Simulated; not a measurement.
## GaSb: 5 runs along one coordinate

System: GaSb (I-4m2, 2 atoms in the cell).
Method: DFT PBE, scalar-relativistic, plane waves, PAW, no spin polarisation.

The 5 runs differ only in the geometry, by a strain of the cell at fixed fractional positions. Against run 3, the strain is εxx = η and εyy = η. The structure derives from an entry of the Crystallography Open Database.

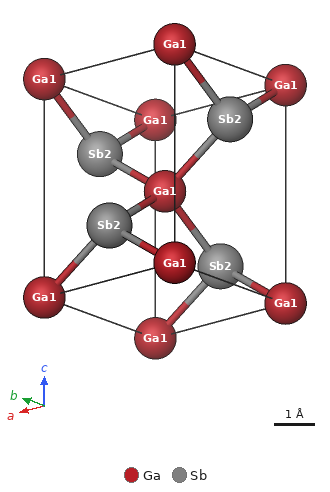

Figure 1. The structure of run 3 (ball-and-stick view of the cell 2 times as large as that of the calculation, set on its symmetry axes, seen at an oblique angle; atoms are numbered from 1 in the order of the input). An atom can appear more than once, as a periodic image.

**Input of run 3**
```yaml
crystal:
  lattice:
    - [0.0, 3.059, 2.90605]
    - [3.059, 0.0, 2.90605]
    - [3.059, 3.059, 0.0]
  atoms:
    - { symbol: Ga, position: [0.0, 0.0, 0.0] }
    - { symbol: Sb, position: [0.75, 0.75, 0.75] }
basis:
  ecutwfc: 420
kpoints:
  mp_grid: { grid: [14, 14, 14] }
hamiltonian:
  xc: pbe
scf:
  occupations: { method: gaussian, width: 0.15 }
output:
  forces: true
  stress: true
  eigenvalues: true
```

Command:
```bash
dft run input.yaml --threads 1 --pin off --max-ram 2560MiB --backend cpu --events-out ev --progress --plain --runs-dir out
```

Run 2 differs from it as follows:
```diff
-    - [0.0, 3.059, 2.90605]
-    - [3.059, 0.0, 2.90605]
-    - [3.059, 3.059, 0.0]
+    - [0.0, 2.982525, 2.90605]
+    - [2.982525, 0.0, 2.90605]
+    - [2.982525, 2.982525, 0.0]
```

**Results, with one run withheld**

```csv
run,strain parameter η (%),"free energy per atom, from the lowest run given (meV)",pressure (GPa),gap on the mesh (eV)
1,−5.0000,180.09,14.46,0.62
2,−2.5000,?,?,?
3,0.0000,27.06,5.49,0.20
4,2.5000,0.66,2.38,0.21
5,5.0000,0.00,−0.06,0.15
```

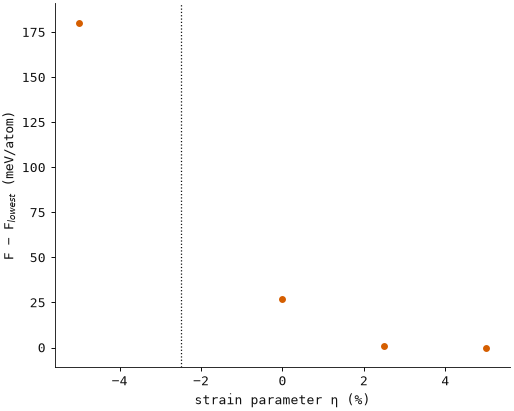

Figure 2. Free energy per atom of the runs given; the dotted line marks run 2.

What should run 2 give?

A quadratic polynomial in the coordinate, fitted to the 4 runs given, misses them by at most 1.67 meV per atom. With x = η − 0.6250, it reads F = 18.08 − 14.828 x + 2.4776 x² (meV per atom). At run 2 it gives 88.61 meV per atom, and the run itself gives 84.73. The fit has its minimum at η = 3.6174 %. The gap on the mesh lies between 0.15 eV (run 5) and 0.62 eV (run 1); run 2 has 0.47 eV. These are gaps of this functional on this mesh, which can miss the band edges; they aren't the measured gap.

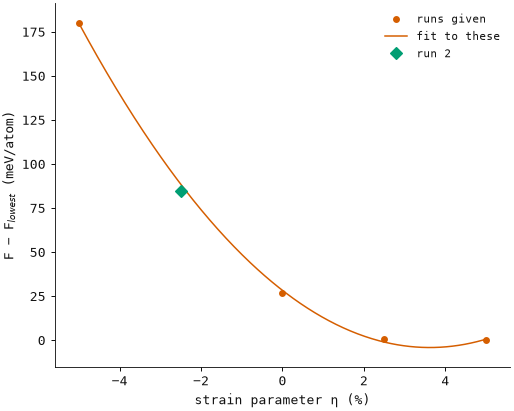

Figure 3. The fit and the withheld run.

**Output, shortened to warnings, some set-up lines, iterations and results (run 2)**
```
Basis set: ecut = 420 eV, 965 PW (Γ), exchange–correlation on 60×60×60 points (8 copies of the dense FFT grid, shifted against one another)
Symmetry: 8 space group operations
k-points: 244 of 2744 (time reversal used)
Initial density: superposition of atomic densities (neutral atoms: chi_scale 0, normalization atom), corrected by the library's trained network
[...]
SCF iter   1: F=—  HF=-10267.626901 eV  |F-HF|=—  |Δ(HF+E_count)|=         —  Δρ=1.40e-3  dr2=1.28e-3  ethr=1.77e-3  ⟨swp⟩=5.1  Hψ=21286  notcnv=0
SCF iter   2: F=—  HF=-10267.625519 eV  |F-HF|=—  |Δ(HF+E_count)|=   1.38e-3  Δρ=8.51e-4  dr2=2.95e-4  ethr=4.56e-6  ⟨swp⟩=2.0  Hψ=9711  notcnv=0
SCF iter   3: F=—  HF=-10267.625462 eV  |F-HF|=—  |Δ(HF+E_count)|=   5.69e-5  Δρ=2.78e-4  dr2=3.92e-5  ethr=1.05e-6  ⟨swp⟩=2.0  Hψ=6588  notcnv=0
SCF iter   4: F=—  HF=-10267.625503 eV  |F-HF|=—  |Δ(HF+E_count)|=   4.06e-5  Δρ=1.04e-4  dr2=5.46e-6  ethr=1.40e-7  ⟨swp⟩=3.0  Hψ=7779  notcnv=0
SCF iter   5: F=—  HF=-10267.625511 eV  |F-HF|=—  |Δ(HF+E_count)|=   8.65e-6  Δρ=3.60e-5  dr2=8.86e-7  ethr=1.95e-8  ⟨swp⟩=2.0  Hψ=7811  notcnv=0
SCF iter   6: F=-10267.625512 eV  HF=-10267.625512 eV  |F-HF|=4.23e-9  |Δ(HF+E_count)|=   7.95e-7  Δρ=1.06e-5  dr2=3.81e-8  ethr=3.57e-10  ⟨swp⟩=4.2  Hψ=19884  notcnv=0
SCF 1 converged in 6 iterations: F = -10267.625512 eV  dr2 = 3.81e-8
SCF converged after 6 iterations
Free energy (F): -10267.625512 eV
Harris-Foulkes:  -10267.625512 eV  (|F-HF|=4.23e-9)
Internal energy: -10267.625499 eV  (E = F + TS)
E sigma→0 (E₀):  -10267.625505 eV
Entropy (-TS):   -0.000013 eV (-0.007 meV/atom)
Fermi energy:    9.423373 eV
--- Per-component energies (eV) ---
  E_band       = -228.664169
  E_kinetic    = 326.013439
  E_local      = -3774.841765  (includes V_loc(G=0)·N_el)
  E_nonlocal   = 787.398590
  E_hartree    = 1747.625448
  E_xc         = -208.873318
  E_vxc        = -156.075392  (∫ρ·V_xc dr)
  E_paw        = -6564.575013  (= ΣΔE_a)
  E_vpaw       = -906.397194  (= ΣTr[D̂ρ^β])
  E_aug_tail   = -0.000114  (compensation charges beyond the density's cutoff)
  E_ewald      = -2580.372766
  E_smearing   = -0.000013  (= −TS)
  E_closure    = -0.000000  (closes the sum)
  Σ components = -10267.625512   (vs F -10267.625512, Δ=0.00e0)
--- Forces (eV/Å), atoms counted from 1 ---
  atom   1  Ga    -0.00000000    -0.00000000     0.00000000
  atom   2  Sb     0.00000000    -0.00000000    -0.00000000
  max |Σ_I F_I| component: 1.39e-17 eV/Å
--- Stress (GPa, compression-positive) ---
        9.109418      -0.000000       0.000000
       -0.000000       9.109418       0.000000
        0.000000       0.000000      10.150246
  P = ⅓ Tr σ = 9.4564 GPa (94.564 kbar)
```

Time and hardware: 5 timed runs behind this (PBE single point; inputs of 2 atoms) took 2.3 to 6.9 s of wall time each (median 5.6 s), on one thread of AMD EPYC 9R45 (Zen 5). The hosts were shared with other jobs. The program was a development build.
